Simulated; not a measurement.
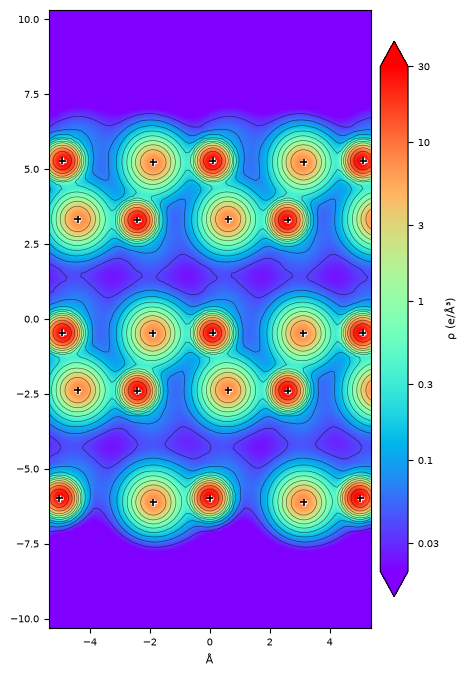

The valence electron density on a plane through atoms (crosses mark nuclei in the plane).

The calculation used DFT PBEsol, scalar-relativistic, plane waves, PAW.

Candidates:
A. ZnS, a = 3.78 Å, b = 3.78 Å, c = 6.21 Å, α = 90.00°, β = 90.00°, γ = 120.00°. Space group P6₃mc; a generated structure, not necessarily the stable one.
B. MgO (slab), a = 3.30 Å, b = 5.02 Å, c = 27.39 Å, α = 90.00°, β = 90.00°, γ = 90.00°. 
C. Cs$_{3}$Bi$_{2}$Br$_{9}$, a = 7.91 Å, b = 7.91 Å, c = 9.81 Å, α = 90.00°, β = 90.00°, γ = 120.00°. Space group P-3m1.

Question: Which system is this?

Answer: Candidate B: MgO on the (100) plane of the calculation cell, a cut from vacuum to vacuum, which holds Mg and O. Mg–O (1.89 Å): the density is about 0.57 e/Å³ at the midpoint. Mg–O (2.00 Å): the density is about 0.43 e/Å³ at the midpoint.

Time and hardware: 3 timed runs behind this (inputs of 4 to 20 atoms) took 42 s to 9 min of wall time each, on 2 to 4 threads of Intel Xeon at 2.1 GHz (Emerald Rapids). The hosts were shared, so the times are rough. The program was a development build.
